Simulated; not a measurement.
**BaTiO$_{3}$: 9 runs along one coordinate**

System: BaTiO$_{3}$ (R3m, 5 atoms in the cell).
Method: DFT PBE, scalar-relativistic, plane waves, PAW, no spin polarisation.

The 9 runs differ only in the geometry, by a shift of atoms along one path in a fixed cell. The shift s is measured from run 5: Ba1 moves along the Cartesian direction (0.00, 0.00, −1.00). The structure derives from an entry of the Crystallography Open Database.

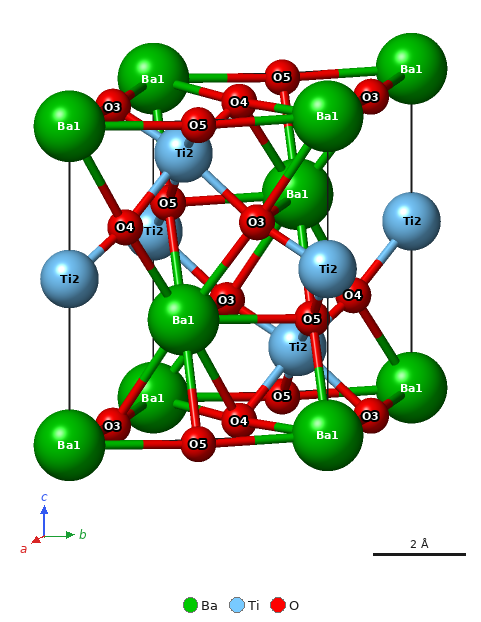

Figure 1. The structure of run 5 (ball-and-stick view of the cell 3 times as large as that of the calculation, set on its symmetry axes, seen slightly off an axis; atoms are numbered from 1 in the order of the input). An atom can appear more than once, as a periodic image.

## Input of run 5
```yaml
crystal:
  lattice:
    - [2.863070691, 1.6529946342, 2.356300394]
    - [-2.863070691, 1.6529946342, 2.356300394]
    - [0.0, -3.3059892684, 2.356300394]
  atoms:
    - { symbol: Ba, position: [-0.0021187146, -0.0021187146, -0.0021187146] }
    - { symbol: Ti, position: [0.5191875227, 0.5191875227, 0.5191875227] }
    - { symbol: O, position: [0.4883938465, 0.4883938465, 0.9777702638] }
    - { symbol: O, position: [0.4883938465, 0.9777702638, 0.4883938465] }
    - { symbol: O, position: [0.9777702638, 0.4883938465, 0.4883938465] }
basis:
  ecutwfc: 420
kpoints:
  mp_grid: { grid: [6, 6, 6] }
hamiltonian:
  xc: pbe
scf:
  occupations: { method: gaussian, width: 0.05 }
output:
  forces: true
  stress: true
  eigenvalues: true
```

Command:
```bash
dft run input.yaml --threads 1 --pin off --max-ram 2560MiB --backend cpu --events-out ev --progress --plain --runs-dir out
```

Lattice vectors (Å) and fractional positions of run 5:
```
   2.863071    1.652995    2.356300
  -2.863071    1.652995    2.356300
   0.000000   -3.305989    2.356300
Ba -0.002119 -0.002119 -0.002119
Ti  0.519188  0.519188  0.519188
O   0.488394  0.488394  0.977770
O   0.488394  0.977770  0.488394
O   0.977770  0.488394  0.488394
```

Run 8 differs from it as follows:
```diff
-    - { symbol: Ba, position: [-0.0021187146, -0.0021187146, -0.0021187146] }
+    - { symbol: Ba, position: [-0.0198018024, -0.0198018024, -0.0198018024] }
```

## Results, with one run withheld

| run | shift s of Ba1 (Å) | free energy per atom, from the lowest run given (meV) | pressure (GPa) | gap on the mesh (eV) | force along the path (eV/Å) |
| --- | --- | --- | --- | --- | --- |
| 1 | −0.2500 | 21.01 | 1.56 | 2.62 | 1.183 |
| 2 | −0.2000 | 10.90 | 0.98 | 2.63 | 0.845 |
| 3 | −0.1500 | 4.01 | 0.53 | 2.63 | 0.539 |
| 4 | −0.1000 | 0.03 | 0.21 | 2.63 | 0.260 |
| 5 | 0.0000 | 0.00 | −0.06 | 2.62 | −0.249 |
| 6 | 0.0500 | 3.72 | −0.01 | 2.62 | −0.495 |
| 7 | 0.1000 | 9.92 | 0.15 | 2.61 | −0.746 |
| 8 | 0.1250 | ? | ? | ? | ? |
| 9 | 0.1500 | 18.68 | 0.45 | 2.60 | −1.010 |

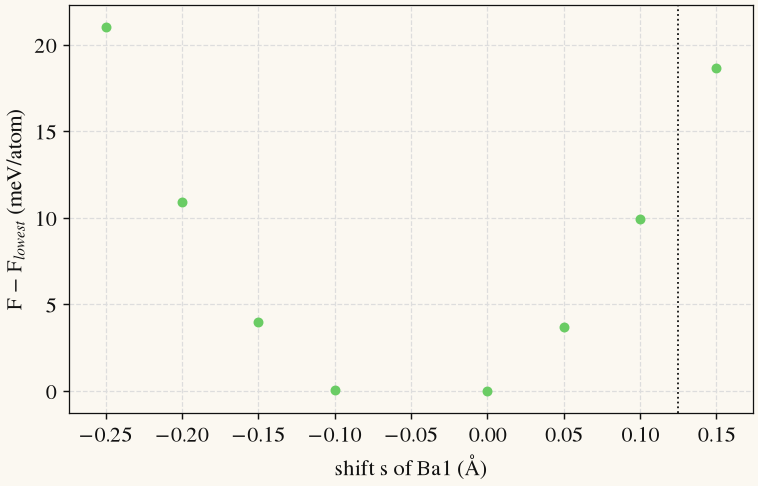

Figure 2. Free energy per atom of the runs given; the dotted line marks run 8.

Fit the runs given and predict run 8.

A cubic polynomial in the coordinate, fitted to the 8 runs given, misses them by at most 0.11 meV per atom. With x = s + 0.0500, it reads F = −1.3891 + 0.024747 x + 529.22 x² − 146.26 x³ (meV per atom). At run 8 it gives 14.04 meV per atom, and the run itself gives 13.97. The slope of the fit gives a force −dF/ds of −0.859 eV/Å along the path (summed over the atoms that move), and the printed forces give −0.876 eV/Å. The fit has its minimum at s = −0.0500 Å.

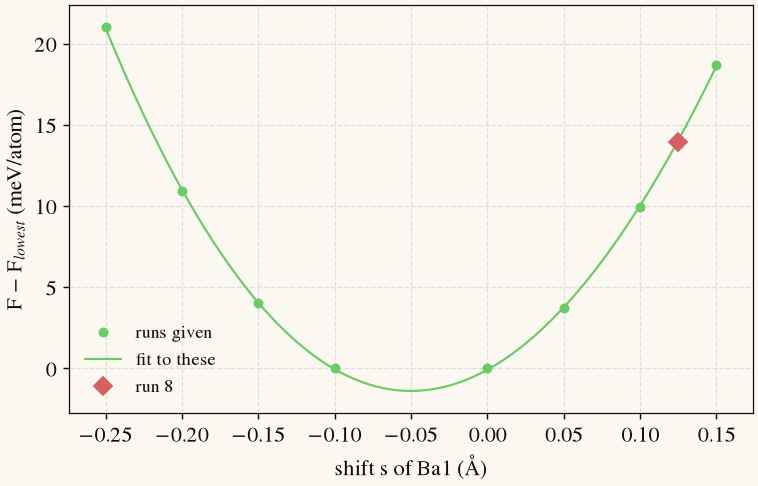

Figure 3. The fit and the withheld run.

## Output, shortened to warnings, some set-up lines, iterations and results (run 8)
```
Basis set: ecut = 420 eV, 1333 PW (Γ), exchange–correlation on 60×60×60 points (8 copies of the dense FFT grid, shifted against one another)
Symmetry: 6 space group operations
k-points: 32 of 216 (time reversal used)
Initial density: superposition of atomic densities (neutral atoms: chi_scale 0, normalization atom), corrected by the library's trained network
[...]
SCF iter   1: F=—  HF=-10159.555497 eV  |F-HF|=—  |Δ(HF+E_count)|=         —  Δρ=1.50e-3  dr2=9.63e-4  ethr=1.77e-3  ⟨swp⟩=6.1  Hψ=4009  notcnv=0
SCF iter   2: F=—  HF=-10159.555932 eV  |F-HF|=—  |Δ(HF+E_count)|=   4.35e-4  Δρ=7.77e-4  dr2=2.83e-4  ethr=2.41e-6  ⟨swp⟩=2.0  Hψ=1609  notcnv=0
SCF iter   3: F=—  HF=-10159.556135 eV  |F-HF|=—  |Δ(HF+E_count)|=   2.03e-4  Δρ=9.28e-5  dr2=9.00e-6  ethr=7.07e-7  ⟨swp⟩=2.9  Hψ=1263  notcnv=0  defer=3
SCF iter   4: F=—  HF=-10159.556342 eV  |F-HF|=—  |Δ(HF+E_count)|=   2.07e-4  Δρ=4.27e-5  dr2=1.21e-6  ethr=2.25e-8  ⟨swp⟩=2.0  Hψ=1408  notcnv=0  defer=3
SCF iter   5: F=—  HF=-10159.556342 eV  |F-HF|=—  |Δ(HF+E_count)|=   1.17e-7  Δρ=1.31e-5  dr2=1.00e-7  ethr=3.02e-9  ⟨swp⟩=2.8  Hψ=1423  notcnv=0  defer=3
SCF iter   6: F=-10159.556342 eV  HF=-10159.556342 eV  |F-HF|=1.74e-9  |Δ(HF+E_count)|=   2.56e-8  Δρ=2.49e-6  dr2=2.34e-9  ethr=2.50e-10  ⟨swp⟩=8.1  Hψ=3748  notcnv=0
SCF 1 converged in 6 iterations: F = -10159.556342 eV  dr2 = 2.34e-9
SCF converged after 6 iterations
Free energy (F): -10159.556342 eV
Harris-Foulkes:  -10159.556342 eV  (|F-HF|=1.74e-9)
Internal energy: -10159.556342 eV  (E = F + TS)
E sigma→0 (E₀):  -10159.556342 eV
Fermi energy:    10.932815 eV
--- Per-component energies (eV) ---
  E_band       = -162.887668
  E_kinetic    = 968.815967
  E_local      = -2189.045216  (includes V_loc(G=0)·N_el)
  E_nonlocal   = 203.954253
  E_hartree    = 854.056508
  E_xc         = -490.884093
  E_vxc        = -545.299238  (∫ρ·V_xc dr)
  E_paw        = -6744.771141  (= ΣΔE_a)
  E_vpaw       = -309.434575  (= ΣTr[D̂ρ^β])
  E_aug_tail   = 0.007379  (compensation charges beyond the density's cutoff)
  E_ewald      = -2761.690000
  E_smearing   = -0.000000  (= −TS)
  E_closure    = 0.000000  (closes the sum)
  Σ components = -10159.556342   (vs F -10159.556342, Δ=0.00e0)
--- Forces (eV/Å), atoms counted from 1 ---
  atom   1  Ba     0.00000000     0.00000000     0.87555945
  atom   2  Ti    -0.00000000    -0.00000000    -0.58222058
  atom   3  O      0.00000000     0.05990070    -0.09779133
  atom   4  O      0.05187553    -0.02995035    -0.09779133
  atom   5  O     -0.05187553    -0.02995035    -0.09779133
  max |Σ_I F_I| component: 3.51e-5 eV/Å
--- Stress (GPa, compression-positive) ---
       -0.031901       0.000000       0.000000
        0.000000      -0.031901      -0.000000
        0.000000      -0.000000       0.916928
  P = ⅓ Tr σ = 0.2844 GPa (2.844 kbar)
```

Timing: 9 timed runs behind this (PBE single point; inputs of 5 atoms) took 4.8 to 5 s of wall time each (median 4.9 s), on one thread of Arm Neoverse V2. The hosts were shared, so the times are rough. The program was a development build.
